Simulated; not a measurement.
System: AlCu₃ (space group Pm-3m).

How it was computed, with an electronic-structure code: plane-wave DFT, no spin polarisation; energies at scaled volumes of the given cell, shape and fractions fixed, counted from the fit's minimum, third-order Birch-Murnaghan fit. All runs: no spin polarisation.

```csv
setting,value
k mesh,7×7×7
occupations,Fermi–Dirac
smearing width,0.05 eV
potentials,built-in PAW
```

Settings that differ: r2SCAN: density cutoff 2000 eV, wave cutoff 500 eV; LDA: density cutoff 1680 eV, wave cutoff 420 eV.

Predict the pressure against volume, with one curve for each functional. The cases: r2SCAN; LDA.

The fitted equilibrium volumes, smallest first, are LDA 11.554, r2SCAN 12.069 Å³/atom. The fitted bulk moduli, smallest first, are r2SCAN 151.6, LDA 168.0 GPa. For r2SCAN, the pressure falls from 11.49 GPa at volume 11.31 Å³/atom to −7.33 GPa at 12.75 Å³/atom, and changes sign near 12.07 Å³/atom. For LDA, the pressure falls from 3.78 GPa at volume 11.31 Å³/atom to −13.12 GPa at 12.75 Å³/atom, and changes sign near 11.55 Å³/atom.

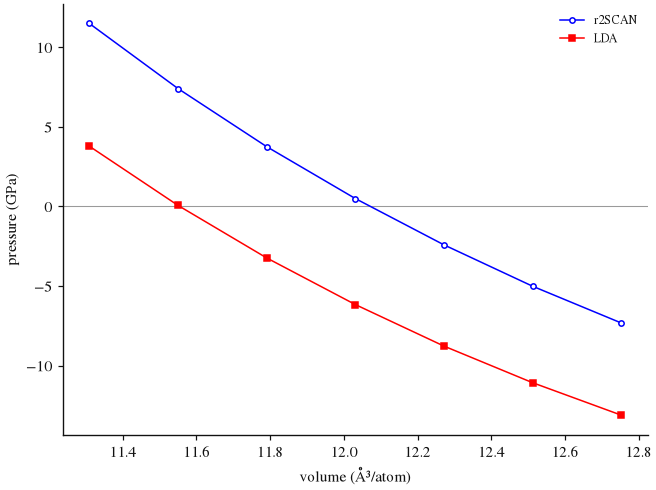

Wall times with 4 atoms in the input: LDA single point (7 runs), 1 to 2.3 s each; r2SCAN single point (7 runs), 3.2 to 4.1 s each; LDA equation of state, 11 s; r2SCAN equation of state, 25 s. They ran on 2 threads of Arm Neoverse V2. Each time covers all that its run computed. The hosts were shared, so the times are rough. The program was a development build.
